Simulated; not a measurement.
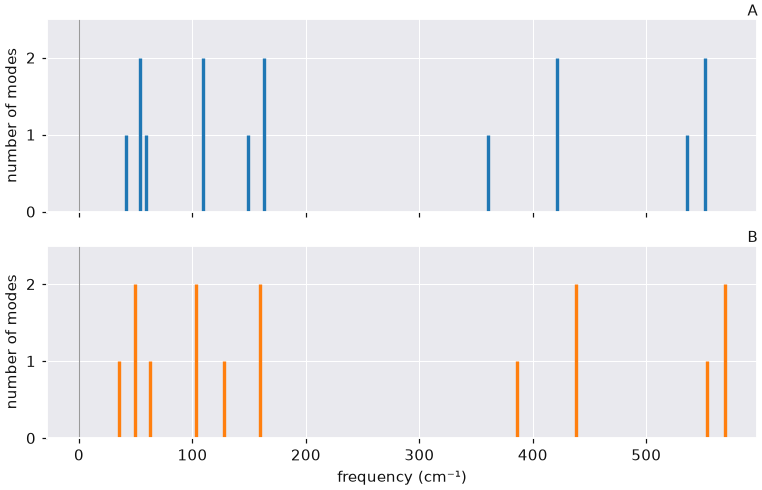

The figure compares two calculations of the zone-centre optical phonon frequencies (the three acoustic modes are left out). The first is for HgO, space group P3_121 (No. 152).

Cell as given: a = 3.545 Å, b = 3.545 Å, c = 8.671 Å, α = 90.00°, β = 90.00°, γ = 120.00°; 6 atoms.

Computed with an electronic-structure code: harmonic phonon frequencies at the zone centre with atoms at rest in the given cell, without the long-range term of polar modes, the three translations left out, imaginary frequencies are negative; plane waves with PAW datasets, Γ-centred k mesh. Level: PBE, no spin polarisation.

- wave cutoff: 420 eV
- k mesh: 9×9×4
- occupations: fixed
- pressure: 6 GPa
- phonon method: linear response

In the second, the cell is expanded by 9.7 % in volume, to 17.25 Å³/atom, with shape and atoms relaxed (pressure 2 GPa against 6).

> Which of A and B is the second calculation, and what did the change do?

B. The highest mode rises from 551.6 to 569.5 cm⁻¹ (+3.2 %) and the lowest optical mode falls from 41.2 to 35.6 cm⁻¹ (−14 %). The shift of the highest mode amounts to a Grüneisen parameter of −0.35.

For both, limits of the calculation: odd k mesh can miss points on the zone edge.

Of two timed runs behind this (PBE phonon), the shorter took 6.1 min of wall time and the longer 6.4 min, on 2 threads (processor not recorded). The program was a development build.
